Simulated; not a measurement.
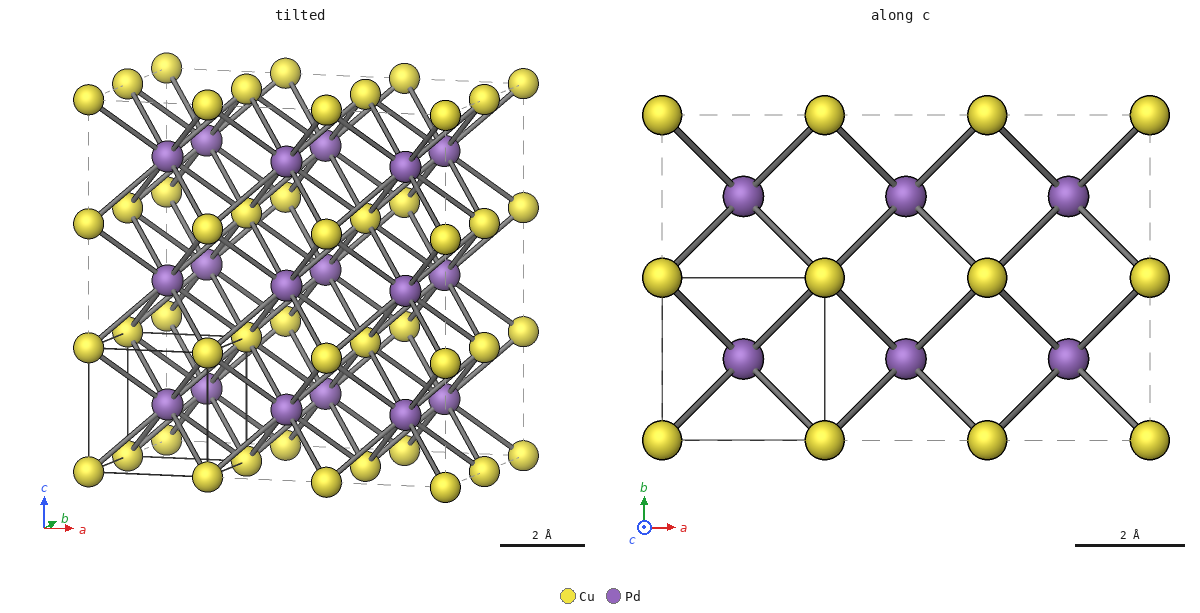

View slightly off an axis and along the c axis, drawn as a ball-and-stick model. Shown are 3×2×3 repeats of the conventional unit cell, one of them outlined in solid lines.

Characterise what is shown.

The material is CuPd. The structure has Pm-3m (No. 221) symmetry and a primitive cubic lattice. It belongs to the family called caesium chloride (CsCl, B2) type. Content of the cell: 1 Cu, 1 Pd (Z = 1). About every Cu there are eight Pd in a cubic arrangement at about 2.6 Å. Each Pd has eight Cu in a cubic arrangement at about 2.6 Å. Some metal-metal contacts may not be counted. The bonds build a three-dimensional framework.

It goes back to a structure as deposited in the Crystallography Open Database. Earlier steps of the study may have refined or changed the cell and positions. The program was used for an electronic-structure calculation on it.

At this level of theory the cell isn't at rest (stretched, at -5 GPa), so its distances can differ from those at equilibrium, the more so the softer the solid.

Timing: a run of the PBEsol single point behind this (2 atoms in its input) needed 6.5 s (wall time) on one thread of Arm Neoverse V1, with a peak memory of 0.36 GiB. The host was shared, so the time is rough. The program was a development build.
